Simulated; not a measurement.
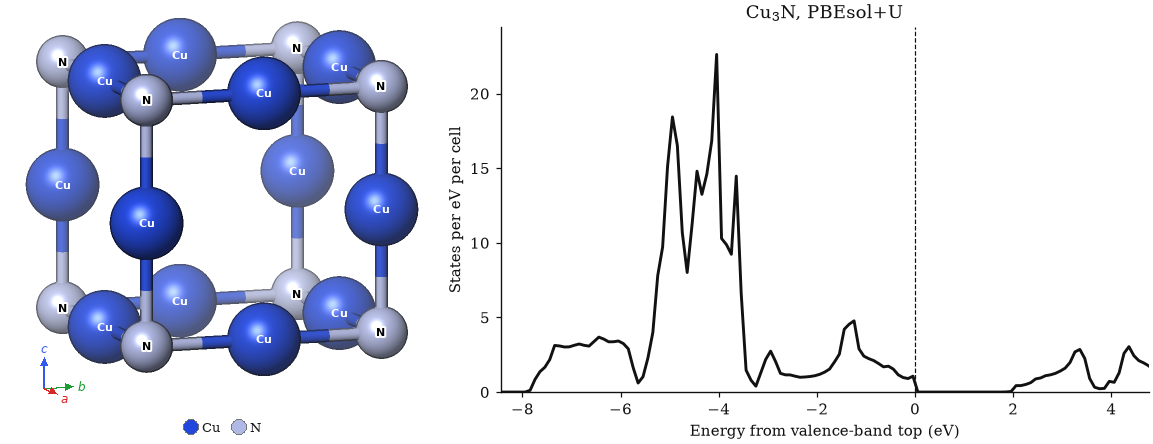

Density of states, beside the structure. Energies are counted from the top of the valence band.

System: Cu3N, space group Pm-3m (No. 221), 4 atoms in the cell.

```cif
data_structure
_symmetry_space_group_name_H-M 'P 1'
_symmetry_Int_Tables_number 1
_cell_length_a 3.8070
_cell_length_b 3.8070
_cell_length_c 3.8070
_cell_angle_alpha 90.000
_cell_angle_beta 90.000
_cell_angle_gamma 90.000
_cell_volume 55.18
loop_
_atom_site_label
_atom_site_type_symbol
_atom_site_fract_x
_atom_site_fract_y
_atom_site_fract_z
_atom_site_occupancy
Cu1 Cu 0.00000 0.00000 0.50000 1
Cu2 Cu 0.00000 0.50000 0.00000 1
Cu3 Cu 0.50000 0.00000 0.00000 1
N1 N 0.00000 0.00000 0.00000 1
```

Level of theory: PBEsol, Cu d U = 8 eV, all-electron LAPW, no spin polarisation, no spin-orbit coupling, 7×7×7 k mesh in the self-consistent step, Fermi-Dirac smearing of 0.05 eV.

**Is there a gap at the Fermi level, and how wide?**

There is a gap; over the k points computed it is 1.76 eV.

**Where is the tallest peak of the filled states in the window?**

Within the window shown, the tallest peak of the filled states lies 4.0 eV under the valence-band top, at about 23 states per eV and cell.

The density of states comes from the program's own step for it, whose mesh and broadening can differ from those of the self-consistent step. U is the effective U less J, on atomic orbitals that reach past the spheres. An odd mesh through Γ misses points on the zone boundary, where band edges often lie.

Timing: the run behind this (4 atoms in its input) needed 15 s of wall time on 2 threads of Arm Neoverse V2. The command was `dft run input.yaml --threads 2 --pin off --max-ram 8192MiB --backend cpu --events-out ev --progress --plain --runs-dir out`. The host was shared, so the time is rough. The program was a development build.
